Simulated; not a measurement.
**Two runs on Al₂O₃**

System: Al₂O₃ (5 atoms in the cell).
Method of the first run: DFT r2SCAN, scalar-relativistic, plane waves, PAW, no spin polarisation.

The structure derives from a Materials Project entry. Text and figures count atoms from 1; the logs count them from 0 in places.

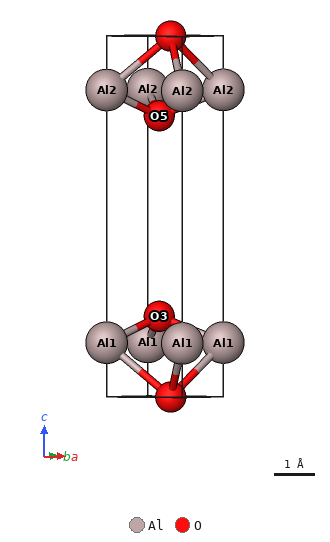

**Figure 1.** The structure as given in the input (ball-and-stick view of the cell of the calculation, seen at an oblique angle; atoms are numbered from 1 in the order of the input). An atom can appear more than once, as a periodic image.

**Input file, the first run**
```yaml
crystal:
  lattice:
    - [2.9708546968, 0.0, 0.0]
    - [-1.4854273484, 2.5728356383, 0.0]
    - [0.0, 0.0, 9.0566518262]
  atoms:
    - { symbol: Al, position: [0.0, 0.0, 0.14999233] }
    - { symbol: Al, position: [0.0, 0.0, 0.85000767] }
    - { symbol: O, position: [0.3333333333, 0.6666666667, 0.22231692] }
    - { symbol: O, position: [0.6666666667, 0.3333333333, 0.0] }
    - { symbol: O, position: [0.3333333333, 0.6666666667, 0.77768308] }
basis:
  ecutwfc: 500
kpoints:
  mp_grid: { grid: [12, 12, 4] }
hamiltonian:
  xc: r2scan
scf:
  occupations: { method: gaussian, width: 0.05 }
output:
  forces: true
  stress: true
  eigenvalues: true
```

Launched with:
```bash
dft run input.yaml --threads 1 --pin off --max-ram 2560MiB --backend cpu --events-out ev --progress --plain --runs-dir out
```

Hardware: 1 thread of Intel Xeon (Granite Rapids), 176 GiB of memory available, shared host.

**Output, shortened to warnings, some set-up lines, iterations and results (the first run)**
```
Basis set: ecut = 500 eV, 1797 PW (Γ), exchange–correlation on 96×96×288 points (64 copies of the dense FFT grid, shifted against one another)
Symmetry: 12 space group operations
k-points: 57 of 576 (time reversal used)
Initial density: superposition of atomic densities (neutral atoms: chi_scale 0, normalization atom), corrected by the library's trained network
[...]
SCF iter   1: F=—  HF=-2793.523877 eV  |F-HF|=—  |Δ(HF+E_count)|=         —  Δρ=7.89e-3  dr2=6.19e-2  dr2_τ=2.59e-1  ethr=1.77e-3  ⟨swp⟩=8.1  Hψ=6865  notcnv=0
SCF iter   2: F=—  HF=-2793.734383 eV  |F-HF|=—  |Δ(HF+E_count)|=   2.11e-1  Δρ=5.94e-3  dr2=1.33e-2  dr2_τ=2.32e-3  ethr=2.58e-4  ⟨swp⟩=3.1  Hψ=2540  notcnv=0  defer=57
SCF iter   3: F=—  HF=-2793.734865 eV  |F-HF|=—  |Δ(HF+E_count)|=   4.82e-4  Δρ=2.83e-3  dr2=3.66e-3  dr2_τ=5.21e-4  ethr=5.53e-5  ⟨swp⟩=3.8  Hψ=2260  notcnv=0
SCF iter   4: F=—  HF=-2793.735188 eV  |F-HF|=—  |Δ(HF+E_count)|=   3.23e-4  Δρ=8.22e-4  dr2=3.59e-4  dr2_τ=7.28e-5  ethr=1.53e-5  ⟨swp⟩=3.1  Hψ=1887  notcnv=0
SCF iter   5: F=—  HF=-2793.735223 eV  |F-HF|=—  |Δ(HF+E_count)|=   3.57e-5  Δρ=2.00e-4  dr2=1.27e-5  dr2_τ=2.15e-6  ethr=1.49e-6  ⟨swp⟩=2.1  Hψ=1688  notcnv=0
SCF iter   6: F=—  HF=-2793.735229 eV  |F-HF|=—  |Δ(HF+E_count)|=   5.90e-6  Δρ=6.68e-5  dr2=2.32e-6  dr2_τ=2.18e-7  ethr=5.31e-8  ⟨swp⟩=2.9  Hψ=2012  notcnv=0
SCF iter   7: F=—  HF=-2793.735231 eV  |F-HF|=—  |Δ(HF+E_count)|=   1.72e-6  Δρ=2.06e-5  dr2=2.32e-7  dr2_τ=8.80e-9  ethr=9.66e-9  ⟨swp⟩=2.1  Hψ=1414  notcnv=0
SCF iter   8: F=-2793.735231 eV  HF=-2793.735231 eV  |F-HF|=3.98e-9  |Δ(HF+E_count)|=   1.60e-7  Δρ=3.35e-6  dr2=8.20e-9  dr2_τ=6.23e-10  ethr=4.17e-10  ⟨swp⟩=7.8  Hψ=4941  …
SCF 1 converged in 8 iterations: F = -2793.735231 eV  dr2 = 8.20e-9
SCF converged after 8 iterations
Free energy (F): -2793.735231 eV
Harris-Foulkes:  -2793.735231 eV  (|F-HF|=3.98e-9)
Internal energy: -2793.735231 eV  (E = F + TS)
E sigma→0 (E₀):  -2793.735231 eV
Fermi energy:    3.897997 eV
--- Per-component energies (eV) ---
  E_band       = -117.879807
  E_kinetic    = 585.279420
  E_local      = -2465.258115  (includes V_loc(G=0)·N_el)
  E_nonlocal   = 158.249185
  E_hartree    = 1041.789309
  E_xc         = -297.280854
  E_vxc        = -385.711944  (∫ρ·V_xc dr)
  E_paw        = -1426.523743  (= ΣΔE_a)
  E_vpaw       = -118.235819  (= ΣTr[D̂ρ^β])
  E_aug_tail   = 0.002998  (compensation charges beyond the density's cutoff)
  E_vtau       = 24.215531  (kinetic-family band-sum trace: ∫τ·v_τ [+ j·A + Jᵃ·Aᵃ] dr)
  E_ewald      = -389.777391
  E_core_change = -0.216039  (= ΣΔE_core)
  E_smearing   = -0.000000  (= −TS)
  E_closure    = 0.000000  (closes the sum)
  Σ components = -2793.735231   (vs F -2793.735231, Δ=0.00e0)
--- Forces (eV/Å), atoms counted from 1 ---
  atom   1  Al     0.00000000    -0.00000000     1.04330385
  atom   2  Al     0.00000000    -0.00000000    -1.04330385
  atom   3  O      0.00000000     0.00000000    -0.55939734
  atom   4  O      0.00000000    -0.00000000     0.00000000
  atom   5  O      0.00000000     0.00000000     0.55939734
  max |Σ_I F_I| component: 2.22e-16 eV/Å
--- Stress (GPa, compression-positive) ---
      -16.769301      -0.000000       0.000000
        0.000000     -16.769301       0.000000
        0.000000       0.000000       1.297052
  P = ⅓ Tr σ = -10.7472 GPa (-107.472 kbar)
```

The second run used a changed input.

**The two runs side by side**

```csv
quantity,the first run,the second run
outcome,converged,converged
free energy per atom (eV),−558.7470,−558.7425
gap on the mesh (eV),4.74,4.81
pressure (GPa),−10.75,−12.94
volume per atom (Å³),13.84,14.27
largest force (eV/Å),1.043,0.944
SCF iterations,8,8
irreducible k-points,57,57
plane waves at Γ,1797,1847
wall time (shared host),7.2 s,7.3 s
```

Which change of the input explains these differences?

The change (lines with − go, lines with + come):
```diff
-    - [0.0, 0.0, 9.0566518262]
+    - [0.0, 0.0, 9.33675446]
```

With the same functional and potentials, the second run lies 4.5 meV per atom higher. The gap on the mesh goes from 4.74 to 4.81 eV. The pressure goes from −10.75 to −12.94 GPa. The largest force goes from 1.043 to 0.944 eV/Å. The volume per atom goes from 13.84 to 14.27 Å³. The number of SCF iterations is the same. The plane waves at Γ go from 1797 to 1847.

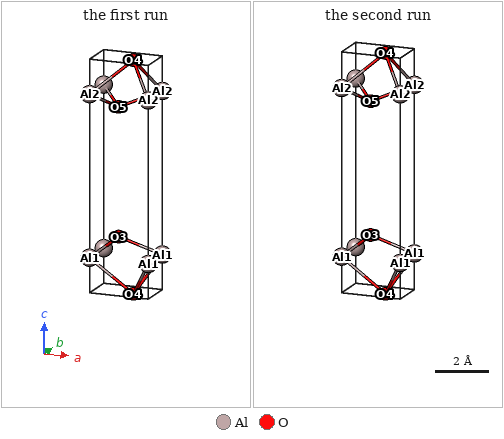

**Figure 2.** The two input geometries at one scale (ball-and-stick view of the cell of the calculation, seen slightly off an axis). No atom moves by more than 0.005 Å relative to the cell. Cell: a = b stay at 2.971 Å, c 9.057 → 9.337 Å (+3.1 %). Volume +3.1 %. Among the contacts that change: Al1–O4 2.188 → 2.214 Å, Al1–O3 1.836 → 1.843 Å.

**Output, shortened to warnings, some set-up lines, iterations and results (the second run)**
```
Basis set: ecut = 500 eV, 1847 PW (Γ), exchange–correlation on 96×96×288 points (64 copies of the dense FFT grid, shifted against one another)
Symmetry: 12 space group operations
k-points: 57 of 576 (time reversal used)
Initial density: superposition of atomic densities (neutral atoms: chi_scale 0, normalization atom), corrected by the library's trained network
[...]
SCF iter   1: F=—  HF=-2793.511579 eV  |F-HF|=—  |Δ(HF+E_count)|=         —  Δρ=7.68e-3  dr2=6.10e-2  dr2_τ=2.47e-1  ethr=1.77e-3  ⟨swp⟩=8.0  Hψ=6798  notcnv=0
SCF iter   2: F=—  HF=-2793.711443 eV  |F-HF|=—  |Δ(HF+E_count)|=   2.00e-1  Δρ=5.73e-3  dr2=1.25e-2  dr2_τ=2.20e-3  ethr=2.54e-4  ⟨swp⟩=3.0  Hψ=2532  notcnv=0  defer=57
SCF iter   3: F=—  HF=-2793.711983 eV  |F-HF|=—  |Δ(HF+E_count)|=   5.39e-4  Δρ=2.75e-3  dr2=3.79e-3  dr2_τ=5.11e-4  ethr=5.20e-5  ⟨swp⟩=3.8  Hψ=2250  notcnv=0
SCF iter   4: F=—  HF=-2793.712580 eV  |F-HF|=—  |Δ(HF+E_count)|=   5.98e-4  Δρ=8.77e-4  dr2=4.72e-4  dr2_τ=8.54e-5  ethr=1.58e-5  ⟨swp⟩=3.4  Hψ=1974  notcnv=0
SCF iter   5: F=—  HF=-2793.712587 eV  |F-HF|=—  |Δ(HF+E_count)|=   6.88e-6  Δρ=1.92e-4  dr2=1.23e-5  dr2_τ=1.90e-6  ethr=1.97e-6  ⟨swp⟩=2.2  Hψ=1694  notcnv=0
SCF iter   6: F=—  HF=-2793.712594 eV  |F-HF|=—  |Δ(HF+E_count)|=   7.01e-6  Δρ=6.57e-5  dr2=2.49e-6  dr2_τ=2.23e-7  ethr=5.12e-8  ⟨swp⟩=2.9  Hψ=2022  notcnv=0
SCF iter   7: F=—  HF=-2793.712596 eV  |F-HF|=—  |Δ(HF+E_count)|=   1.79e-6  Δρ=1.83e-5  dr2=1.82e-7  dr2_τ=7.70e-9  ethr=1.04e-8  ⟨swp⟩=2.1  Hψ=1415  notcnv=0
SCF iter   8: F=-2793.712596 eV  HF=-2793.712596 eV  |F-HF|=1.97e-9  |Δ(HF+E_count)|=   1.52e-7  Δρ=2.78e-6  dr2=4.92e-9  dr2_τ=5.13e-10  ethr=4.17e-10  ⟨swp⟩=8.1  Hψ=4969  …
SCF 1 converged in 8 iterations: F = -2793.712596 eV  dr2 = 4.92e-9
SCF converged after 8 iterations
Free energy (F): -2793.712596 eV
Harris-Foulkes:  -2793.712596 eV  (|F-HF|=1.97e-9)
Internal energy: -2793.712596 eV  (E = F + TS)
E sigma→0 (E₀):  -2793.712596 eV
Fermi energy:    3.587379 eV
--- Per-component energies (eV) ---
  E_band       = -123.150861
  E_kinetic    = 583.280785
  E_local      = -2532.097498  (includes V_loc(G=0)·N_el)
  E_nonlocal   = 157.903110
  E_hartree    = 1073.182238
  E_xc         = -296.744536
  E_vxc        = -385.039806  (∫ρ·V_xc dr)
  E_paw        = -1426.154924  (= ΣΔE_a)
  E_vpaw       = -117.803258  (= ΣTr[D̂ρ^β])
  E_aug_tail   = 0.003061  (compensation charges beyond the density's cutoff)
  E_vtau       = 24.237564  (kinetic-family band-sum trace: ∫τ·v_τ [+ j·A + Jᵃ·Aᵃ] dr)
  E_ewald      = -352.868792
  E_core_change = -0.216039  (= ΣΔE_core)
  E_smearing   = -0.000000  (= −TS)
  E_closure    = 0.000000  (closes the sum)
  Σ components = -2793.712596   (vs F -2793.712596, Δ=0.00e0)
--- Forces (eV/Å), atoms counted from 1 ---
  atom   1  Al     0.00000000    -0.00000000     0.67633006
  atom   2  Al     0.00000000    -0.00000000    -0.67633006
  atom   3  O      0.00000000     0.00000000    -0.94372826
  atom   4  O      0.00000000    -0.00000000     0.00000000
  atom   5  O      0.00000000     0.00000000     0.94372826
  max |Σ_I F_I| component: 2.96e-16 eV/Å
--- Stress (GPa, compression-positive) ---
      -17.116454       0.000000       0.000000
        0.000000     -17.116454       0.000000
        0.000000       0.000000      -4.578063
  P = ⅓ Tr σ = -12.9370 GPa (-129.370 kbar)
```
